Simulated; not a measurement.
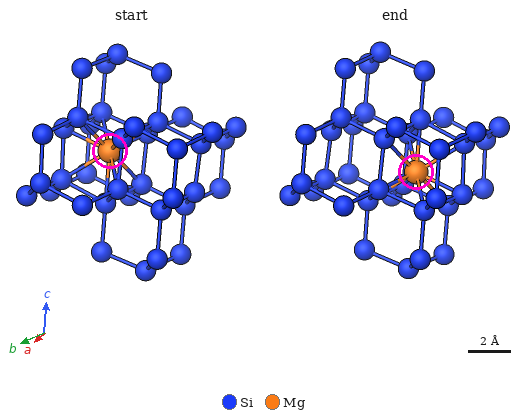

The two relaxed end points of a path for a defect cell of composition MgSi32 (cell charge +2) (33 atoms in the cell). Style: ball-and-stick. Shown: the atoms within 5.4 Å of the middle of the path, from a free direction. The moving atom is ringed, with any periodic copies. Bonds to atoms that aren't drawn are left out.

All numbers below come from DFT PBE, scalar-relativistic, plane waves, PAW.

Run with plane-wave cutoff 420 eV; k-point mesh 2 × 2 × 2; Gaussian smearing 0.02 eV; 5 movable images; climbing image.

**What barrier does the band find between them, and by what path?**

The barrier is about 1.07 eV in both directions, with image 3 at the top; the ends have the same energy. The Mg atom travels furthest, 2.37 Å from end to end, along [−1 −1 −1], on a straight line. At the highest image its nearest neighbour (Si) is 2.46 Å away, against 2.51 Å at the start, and the surrounding atoms stand up to 0.11 Å off the mean of their end positions. The band is converged.

Energies of the converged images:

```tsv
image	path (Å)	E (eV)
0	0.00	0.000
1	0.42	0.274
2	0.85	0.815
3	1.27	1.071
4	1.69	0.815
5	2.12	0.274
6	2.54	0.000
```

The geometry at the top of the path:

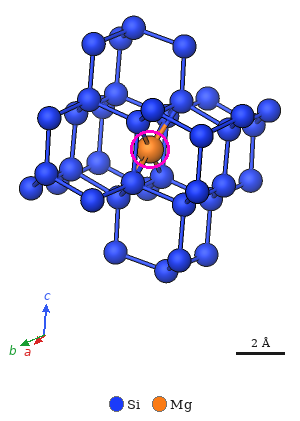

Limits of the set-up: the cell is charged, on a uniform background, and energies carry no finite-size correction.

A run of the PBE path search behind this (33 atoms in its input) took 4.8 min on 4 threads of Arm Neoverse V1, with a peak memory of 2.8 GiB. Command: `dft run input.yaml --threads 4 --pin off --max-ram 8192MiB --backend cpu --events-out ev --progress --plain --runs-dir out`. The host was shared with other jobs. The program was a development build.
